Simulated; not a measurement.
**Field-gradient calculation, with input and output: Ga$_{16}$TeO$_{23}$ (part 3 of 3)**

Continued. System: Ga$_{16}$TeO$_{23}$ (defect cell, 40 atoms in the cell). Method: DFT, PBE, plane-wave PAW, default files, scalar-relativistic, no spin polarisation; cutoff 420 eV, 3×3×3 k-mesh, Fermi–Dirac smearing of 0.01 eV. The structure derives from an entry of the Crystallography Open Database. It belongs to a series of runs on one base structure; here: Te on a O site, charge +0, host positions.

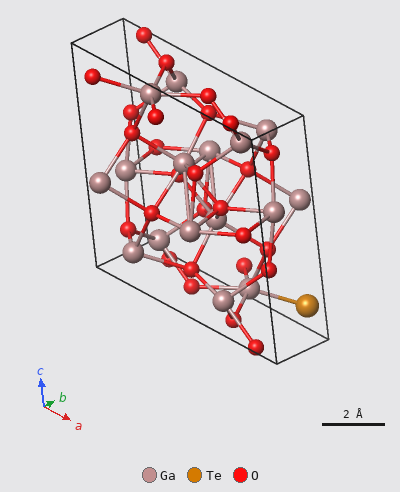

**Figure 1.** The structure as given in the input (ball-and-stick view of the reduced cell, seen slightly off an axis).

What the program printed, continued
```
  k-point 2: bands = ["-22.8936", "-22.6365", "-22.3883", "-22.1870", "-22.0877", "-7.0464", "-6.3442", "-6.1138", "-5.8832", "-5.6705", "-5.5124", "-5.3065", "-5.1860", "-4.8403", "-4.7148", "-4.6519", "-4.6087", "-4.5310", "-4.4480", "-4.3996", "-4.2854", "-4.1778", "-4.1117", "-4.0474", "-3.9575", "-3.8969", "-3.8238", "-3.7195", "-2.3098", "-0.8994", "-0.8118", "-0.5898", "-0.2819", "-0.1902", "0.0002", "0.1978", "0.2547", "0.3555", "0.4394", "0.4782",
      "0.5293", "0.5542", "0.6167", "0.6587", "0.6990", "0.7198", "0.7382", "0.8264", "0.8895", "0.8956", "0.9137", "0.9506", "0.9591", "0.9772", "0.9913", "1.0034", "1.0210", "1.0371", "1.0602", "1.0681", "1.0918", "1.1046", "1.1216", "1.1335", "1.1511", "1.1628", "1.1834", "1.2083", "1.2191", "1.2374", "1.2558", "1.2698", "1.2863", "1.2957", "1.3131", "1.3383", "1.3468", "1.3575", "1.3804", "1.3957",
      "1.3986", "1.4219", "1.4345", "1.4466", "1.4544", "1.4648", "1.4733", "1.4889", "1.5010", "1.5061", "1.5223", "1.5286", "1.5445", "1.5618", "1.5918", "1.6099", "1.6427", "1.7080", "1.7306", "1.7701", "1.9949", "2.0422", "2.2069", "2.2719", "2.3081", "2.3957", "2.5185", "2.5971", "3.0867", "5.6134", "5.9790", "6.2413", "6.4880", "6.6349", "6.7672", "6.8504", "6.9273", "6.9913", "7.1286", "7.3813",
      "7.5605", "7.6552", "7.8208", "8.1061", "8.4610", "8.5499", "8.6538", "8.7289", "8.8651", "8.9019", "8.9854", "9.1395", "9.2142", "9.3746", "9.6117", "9.7291", "9.9672", "10.0336", "10.2066", "10.4045", "10.5925", "10.6284", "10.7237", "10.7942", "10.8789", "10.9320", "11.0608", "11.2069", "11.2651", "11.3932", "11.4392", "11.5874", "11.6702", "11.7264", "11.8519", "11.8821", "12.0132", "12.1029", "12.3450", "12.4192",
      "12.4832", "12.5332", "12.6541", "12.7424", "12.8217", "12.8859", "12.9888", "13.0539", "13.1438", "13.2392", "13.2840", "13.3147", "13.4818", "13.5528", "13.6728", "13.7220", "13.7807", "13.8283", "14.4854", "14.7283", "15.7706", "19.3784", "20.7158", "20.9554", "21.2023", "21.3051", "21.4623", "21.5369", "21.6940", "21.8547", "21.9499", "22.0489", "22.1475", "22.3837", "22.5223", "22.5963", "22.7074", "22.9937", "23.0937", "23.1872",
      "23.3299", "23.6408", "23.7764", "24.0653", "24.1478", "24.4122", "24.5998", "24.7915", "25.1143", "25.1655", "25.3268", "25.4230", "25.6753", "25.8469", "26.0649", "26.2772", "26.3768", "26.6306", "26.8319", "26.8750", "27.0077"]
  k-point 13: bands = ["-22.8936", "-22.6365", "-22.3883", "-22.1870", "-22.0877", "-6.8086", "-6.5572", "-6.4536", "-5.7087", "-5.6301", "-5.5504", "-5.2346", "-5.1656", "-4.7926", "-4.6558", "-4.5480", "-4.5221", "-4.5048", "-4.4632", "-4.4308", "-4.3673", "-4.2605", "-4.0822", "-4.0375", "-3.9632", "-3.9068", "-3.8278", "-3.7768", "-2.3338", "-0.8971", "-0.8523", "-0.5186", "-0.2748", "-0.2230", "-0.0025", "0.1825", "0.2675", "0.3389", "0.4310", "0.4726",
      "0.5442", "0.5912", "0.6412", "0.6618", "0.6985", "0.7255", "0.7457", "0.8189", "0.8554", "0.8793", "0.8958", "0.9311", "0.9491", "0.9718", "0.9856", "1.0065", "1.0178", "1.0390", "1.0518", "1.0768", "1.1073", "1.1125", "1.1299", "1.1482", "1.1624", "1.1723", "1.1829", "1.2093", "1.2238", "1.2458", "1.2562", "1.2667", "1.2728", "1.2925", "1.2994", "1.3137", "1.3452", "1.3605", "1.3806", "1.3964",
      "1.4120", "1.4260", "1.4432", "1.4472", "1.4616", "1.4737", "1.4771", "1.4891", "1.4988", "1.5125", "1.5227", "1.5430", "1.5618", "1.5829", "1.5930", "1.6176", "1.6407", "1.6809", "1.7000", "1.8423", "1.9436", "2.0684", "2.1427", "2.2298", "2.3466", "2.4043", "2.4712", "2.5629", "2.9717", "5.7455", "5.8985", "6.3511", "6.4899", "6.6294", "6.7821", "6.8472", "6.9276", "6.9652", "7.2189", "7.5715",
      "7.6437", "7.7851", "7.9712", "8.1045", "8.3209", "8.4415", "8.5235", "8.5794", "8.7047", "8.9950", "9.0545", "9.2357", "9.2680", "9.6351", "9.7056", "9.7717", "9.8515", "9.9451", "10.0800", "10.3275", "10.3820", "10.4839", "10.5647", "10.7711", "10.8531", "10.9787", "11.0666", "11.1991", "11.3011", "11.4104", "11.5278", "11.5830", "11.7439", "11.7831", "11.8409", "12.0324", "12.0789", "12.1674", "12.2003", "12.2498",
      "12.3472", "12.4805", "12.6025", "12.7459", "12.8189", "12.9525", "13.0366", "13.1365", "13.1806", "13.2025", "13.3204", "13.3718", "13.4689", "13.5680", "13.5939", "13.6772", "13.7773", "13.8208", "14.5488", "14.7500", "15.6603", "20.2126", "20.4476", "20.6594", "21.0948", "21.3029", "21.4292", "21.5314", "21.7881", "21.8799", "22.0474", "22.1146", "22.2376", "22.3374", "22.4257", "22.5487", "22.7518", "22.9062", "23.0474", "23.2561",
      "23.3906", "23.5753", "23.9139", "24.0966", "24.1590", "24.3764", "24.4911", "24.6757", "25.0164", "25.1415", "25.2764", "25.6296", "25.6971", "25.8917", "26.0847", "26.1432", "26.3220", "26.4026", "26.6013", "26.7386", "26.8174"]
--- Löwdin populations: 40 sites ---
  site symbol       q [e]
     0     Ga     11.9563
     1     Ga     12.1641
     2     Ga     11.9605
     3     Ga     12.2272
     4     Ga     12.2388
     5     Ga     11.9652
     6     Ga     11.9556
     7     Ga     11.9660
     8     Ga     11.9749
     9     Ga     12.1937
    10     Ga     11.9570
    11     Ga     11.9587
    12     Ga     11.9626
    13     Ga     11.9687
    14     Ga     11.9780
    15     Ga     11.9587
    16     Te     15.0943
    17      O      6.6447
    18      O      6.6421
    19      O      6.6430
    20      O      6.6462
    21      O      6.6754
    22      O      6.6587
    23      O      6.6569
    24      O      6.6735
    25      O      6.6454
    26      O      6.6676
    27      O      6.6663
    28      O      6.6627
    29      O      6.6655
    30      O      6.6462
    31      O      6.6451
    32      O      6.7072
    33      O      6.6680
    34      O      6.6583
    35      O      6.6654
    36      O      6.6852
    37      O      6.6533
    38      O      6.6875
    39      O      6.6589
  spilling = 0.003582 (of n_electrons = 362.000000)
```

File rho_z.tsv
```
# z_ang	rho[e/angstrom^3]
# format = dft-planar-average/11
# lattice	0.000000000	4.732000000	4.855000000
# lattice	6.942000000	0.000000000	4.855000000
# lattice	6.942000000	4.732000000	0.000000000
# sites	40
# site	31	7.725890640	3.549189280	5.052355750
# site	31	7.725890640	8.281189280	5.052355750
# site	31	4.254890640	3.548810720	4.657644250
# site	31	11.196890640	3.548810720	4.657644250
# site	31	6.158109360	3.549189280	2.230144250
# site	31	6.158109360	3.549189280	7.085144250
# site	31	2.687109360	3.548810720	2.624855750
# site	31	9.629109360	8.280810720	7.479855750
# site	31	6.158109360	1.182810720	4.657644250
# site	31	6.158109360	5.914810720	4.657644250
# site	31	2.687109360	5.915189280	5.052355750
# site	31	9.629109360	5.915189280	5.052355750
# site	31	7.725890640	5.914810720	2.624855750
# site	31	7.725890640	5.914810720	7.479855750
# site	31	4.254890640	1.183189280	2.230144250
# site	31	11.196890640	5.915189280	7.085144250
# site	52	5.913750960	7.731804080	5.443426000
# site	8	5.913750960	2.999804080	5.443426000
# site	8	2.442750960	4.098195920	4.266574000
# site	8	9.384750960	4.098195920	4.266574000
# site	8	7.970249040	2.999804080	6.694074000
# site	8	7.970249040	7.731804080	6.694074000
# site	8	4.499249040	4.098195920	3.015926000
# site	8	11.441249040	8.830195920	7.870926000
# site	8	7.970249040	6.464195920	4.266574000
# site	8	7.970249040	1.732195920	4.266574000
# site	8	4.499249040	5.365804080	5.443426000
# site	8	11.441249040	5.365804080	5.443426000
# site	8	5.913750960	1.732195920	3.015926000
# site	8	5.913750960	6.464195920	3.015926000
# site	8	2.442750960	0.633804080	1.839074000
# site	8	9.384750960	5.365804080	6.694074000
# site	8	6.942000000	4.929466360	1.213750000
# site	8	6.942000000	4.929466360	6.068750000
# site	8	3.471000000	2.168533640	3.641250000
# site	8	10.413000000	6.900533640	8.496250000
# site	8	6.942000000	4.534533640	8.496250000
# site	8	6.942000000	4.534533640	3.641250000
# site	8	3.471000000	2.563466360	1.213750000
# site	8	10.413000000	7.295466360	6.068750000
0.000000	5.569911e-1
0.140023	5.940443e-1
0.280046	7.081944e-1
0.420069	8.915425e-1
0.560092	1.097655e0
0.700115	1.245619e0
0.840138	1.277167e0
0.980161	1.212925e0
1.120184	1.137566e0
1.260207	1.129561e0
1.400230	1.205454e0
1.540253	1.310918e0
1.680276	1.360553e0
1.820299	1.312858e0
1.960322	1.216718e0
2.100345	1.168486e0
2.240368	1.216505e0
2.380391	1.312576e0
2.520414	1.360433e0
2.660437	1.311289e0
2.800460	1.206609e0
2.940483	1.131563e0
3.080506	1.140243e0
3.220529	1.216028e0
3.360552	1.280645e0
3.500575	1.249862e0
3.640598	1.103392e0
3.780621	8.996262e-1
3.920644	7.195137e-1
4.060667	6.093442e-1
4.200690	5.767367e-1
4.340713	6.187199e-1
4.480736	7.371592e-1
4.620759	9.245597e-1
4.760782	1.137252e0
4.900805	1.297892e0
5.040828	1.349314e0
5.180851	1.309849e0
5.320874	1.260291e0
5.460897	1.274923e0
5.600920	1.365865e0
5.740943	1.475078e0
5.880966	1.516202e0
6.020989	1.450389e0
6.161012	1.331241e0
6.301035	1.259512e0
6.441058	1.286669e0
6.581081	1.366657e0
6.721104	1.403908e0
6.861127	1.348012e0
7.001150	1.237660e0
7.141173	1.156552e0
7.281196	1.159032e0
7.421219	1.228910e0
7.561242	1.287923e0
7.701265	1.252010e0
7.841288	1.101121e0
7.981311	8.933784e-1
8.121334	7.091755e-1
8.261357	5.945048e-1
```

File v_z.tsv
```
# z_ang	v_es[eV]	v_tot[eV]
# format = dft-planar-average/11
# xc	pbe
# density_cutoff_ev	1680
# datasets	Ga=:simpson_from_first_knot:soft	Te=:simpson_from_first_knot:soft	O=:simpson_from_first_knot:soft
# lattice	0.000000000	4.732000000	4.855000000
# lattice	6.942000000	0.000000000	4.855000000
# lattice	6.942000000	4.732000000	0.000000000
# sites	40
# site	31	7.725890640	3.549189280	5.052355750
# site	31	7.725890640	8.281189280	5.052355750
# site	31	4.254890640	3.548810720	4.657644250
# site	31	11.196890640	3.548810720	4.657644250
# site	31	6.158109360	3.549189280	2.230144250
# site	31	6.158109360	3.549189280	7.085144250
# site	31	2.687109360	3.548810720	2.624855750
# site	31	9.629109360	8.280810720	7.479855750
# site	31	6.158109360	1.182810720	4.657644250
# site	31	6.158109360	5.914810720	4.657644250
# site	31	2.687109360	5.915189280	5.052355750
# site	31	9.629109360	5.915189280	5.052355750
# site	31	7.725890640	5.914810720	2.624855750
# site	31	7.725890640	5.914810720	7.479855750
# site	31	4.254890640	1.183189280	2.230144250
# site	31	11.196890640	5.915189280	7.085144250
# site	52	5.913750960	7.731804080	5.443426000
# site	8	5.913750960	2.999804080	5.443426000
# site	8	2.442750960	4.098195920	4.266574000
# site	8	9.384750960	4.098195920	4.266574000
# site	8	7.970249040	2.999804080	6.694074000
# site	8	7.970249040	7.731804080	6.694074000
# site	8	4.499249040	4.098195920	3.015926000
# site	8	11.441249040	8.830195920	7.870926000
# site	8	7.970249040	6.464195920	4.266574000
# site	8	7.970249040	1.732195920	4.266574000
# site	8	4.499249040	5.365804080	5.443426000
# site	8	11.441249040	5.365804080	5.443426000
# site	8	5.913750960	1.732195920	3.015926000
# site	8	5.913750960	6.464195920	3.015926000
# site	8	2.442750960	0.633804080	1.839074000
# site	8	9.384750960	5.365804080	6.694074000
# site	8	6.942000000	4.929466360	1.213750000
# site	8	6.942000000	4.929466360	6.068750000
# site	8	3.471000000	2.168533640	3.641250000
# site	8	10.413000000	6.900533640	8.496250000
# site	8	6.942000000	4.534533640	8.496250000
# site	8	6.942000000	4.534533640	3.641250000
# site	8	3.471000000	2.563466360	1.213750000
# site	8	10.413000000	7.295466360	6.068750000
0.000000	1.062336e1	-7.181951e-1
0.140023	1.051408e1	-8.624125e-1
0.280046	1.026565e1	-1.229641e0
0.420069	9.969565e0	-1.715104e0
0.560092	9.454033e0	-2.452026e0
0.700115	8.681571e0	-3.472690e0
0.840138	7.856114e0	-4.577391e0
0.980161	7.158257e0	-5.534695e0
1.120184	6.681018e0	-6.202596e0
1.260207	6.417061e0	-6.593425e0
1.400230	6.326189e0	-6.752215e0
1.540253	6.389650e0	-6.705657e0
1.680276	6.606908e0	-6.503963e0
1.820299	6.825801e0	-6.326335e0
1.960322	6.880259e0	-6.309076e0
2.100345	6.866148e0	-6.335504e0
2.240368	6.877536e0	-6.311869e0
2.380391	6.820725e0	-6.330714e0
2.520414	6.599981e0	-6.511551e0
2.660437	6.381025e0	-6.716107e0
2.800460	6.315153e0	-6.765846e0
2.940483	6.401418e0	-6.615343e0
3.080506	6.657107e0	-6.238536e0
3.220529	7.121077e0	-5.597227e0
3.360552	7.799949e0	-4.682420e0
3.500575	8.599806e0	-3.624616e0
3.640598	9.338719e0	-2.659011e0
3.780621	9.809786e0	-2.006293e0
3.920644	1.004628e1	-1.635843e0
4.060667	1.021358e1	-1.404413e0
4.200690	1.020483e1	-1.422058e0
4.340713	9.883372e0	-1.816663e0
4.480736	9.384885e0	-2.463801e0
4.620759	8.856919e0	-3.201061e0
4.760782	8.222130e0	-4.063783e0
4.900805	7.539387e0	-4.996907e0
5.040828	6.984394e0	-5.833091e0
5.180851	6.655669e0	-6.417345e0
5.320874	6.581482e0	-6.675471e0
5.460897	6.685862e0	-6.692349e0
5.600920	6.847471e0	-6.592172e0
5.740943	6.987656e0	-6.466171e0
5.880966	7.088314e0	-6.383686e0
6.020989	7.026370e0	-6.487779e0
6.161012	6.703377e0	-6.849254e0
6.301035	6.295765e0	-7.273970e0
6.441058	5.959966e0	-7.599123e0
6.581081	5.662500e0	-7.858239e0
6.721104	5.384296e0	-8.095738e0
6.861127	5.301716e0	-8.151221e0
7.001150	5.462498e0	-7.949564e0
7.141173	5.780882e0	-7.535084e0
7.281196	6.223586e0	-6.916920e0
7.421219	6.817819e0	-6.071023e0
7.561242	7.596369e0	-4.995426e0
7.701265	8.482218e0	-3.802398e0
7.841288	9.302952e0	-2.684693e0
7.981311	9.860053e0	-1.858971e0
8.121334	1.019420e1	-1.314662e0
8.261357	1.047878e1	-9.043820e-1
```

Summary

| quantity | value |
| --- | --- |
| outcome | converged |
| electrons treated | 362 |
| free energy | −80521.1459 eV |
| Fermi energy | 17.077 eV |
| gap on the k-point mesh | 2.56 eV |
| pressure | 111.55 GPa |
| field gradient V_zz (10²¹ V/m²) | Ga −8.36, Ga 11.23, Ga −8.59, Ga −13.58, Ga −21.20, Ga −8.30, Ga −8.42, Ga −8.38 (the first 8 of 40 sites) |
| largest force (length of the vector) | 35.806 eV/Å |
| hardware | 1 thread of Intel Xeon (Sapphire Rapids), 256 GiB of memory available, shared host |
| wall time | 2.9 min |
| peak memory | 1.4 GiB |

Notes

Warnings of the run: the field gradients leave out spin–orbit coupling.
